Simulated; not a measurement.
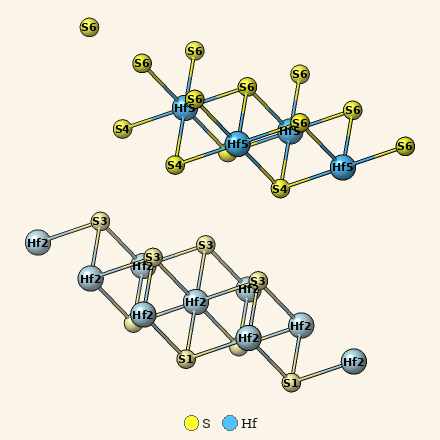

The system is a bilayer of two HfS₂ sheets (1T type) (6 atoms in the cell); the picture shows the structure at the first grid point; the lower layer is drawn fainter. 
- The upper layer of a bilayer is slid over the lower one; relaxed at each slide: nothing; the origin of the map has S4 above S3; the distance between the facing planes is held at 3.29 Å.
- Places are given modulo a cell vector. The map is drawn in real space over the plane of the slide.
- The grid has 6 × 6 points; 10 points were computed and 26 follow by symmetry.
- Energies are in mJ/m², from the lowest grid point.
- At a held distance the lowest stacking need not be the one that binds best once the distance relaxes.
- All numbers below come from DFT PBE+D3(BJ), scalar-relativistic, plane waves, PAW. Settings: cutoff 420 eV, k-mesh 9×9×1, gaussian smearing 0.05 eV, no spin polarisation.

Its coordinates:

```xyz
6
Lattice="3.6184 0.0000 0.0000 -1.8092 3.1336 0.0000 0.0000 0.0000 23.3216" Properties=species:S:1:pos:R:3 pbc="T T T"
S     1.8092    1.0445    4.5000
Hf    0.0000    0.0000    5.9554
S     0.0000    2.0891    7.4108
S     0.0000    2.0891   10.7008
Hf   -1.8092    1.0445   12.1562
S    -1.8092    3.1336   13.6116
```

Range: slide of the upper layer along the first cell vector from 0.000 to 0.833; slide of the upper layer along the second cell vector from 0.000 to 0.833.

Q: Predict the map.

A: The lowest grid point is at (2/6, 4/6) of the cell vectors. A higher local minimum lies near (4/6, 2/6) of the cell vectors (15 mJ/m² above the lowest at that grid point). The highest grid point, (0/6, 0/6) of the cell vectors, lies 77 mJ/m² above the lowest. On the interpolated surface the easiest way out of the lowest well to the well at (4/6, 2/6) of the cell vectors passes a barrier of about 17 mJ/m². Facing atoms of the upper layer at the lowest point: S above S of a deeper plane, the Hf behind them above Hf; at the highest: S above S, the Hf behind them above S.

```csv
"second ↓, first →",0/6,1/6,2/6,3/6,4/6,5/6
5/6,61,35,10,10,35,61
4/6,30,10,0,10,30,41
3/6,15,10,10,15,20,20
2/6,30,35,30,20,15,20
1/6,61,61,41,20,20,41
0/6,77,61,30,15,30,61
```

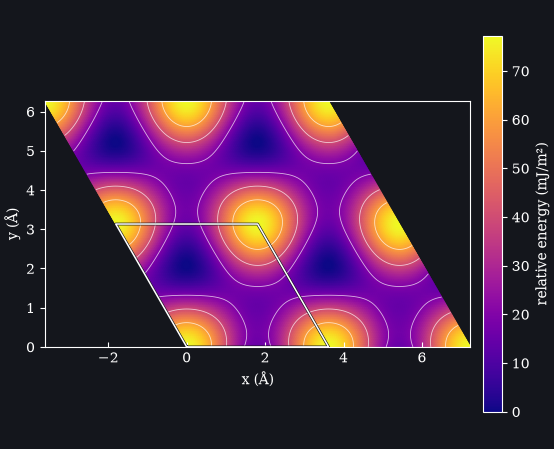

Drawn: a smooth colour map with a few white contour lines, the outline of one cell of the 2 × 2 shown. Between grid points the surface is interpolated.

Each point was launched as `dft run input.yaml --threads 1 --pin off --max-ram 3072MiB --backend cpu --events-out ev --progress --plain --runs-dir out`. Time for the 10 points that were run: 12 min on 1 thread of Arm Neoverse N1, on a shared host.

PAW datasets: the set soft_1.
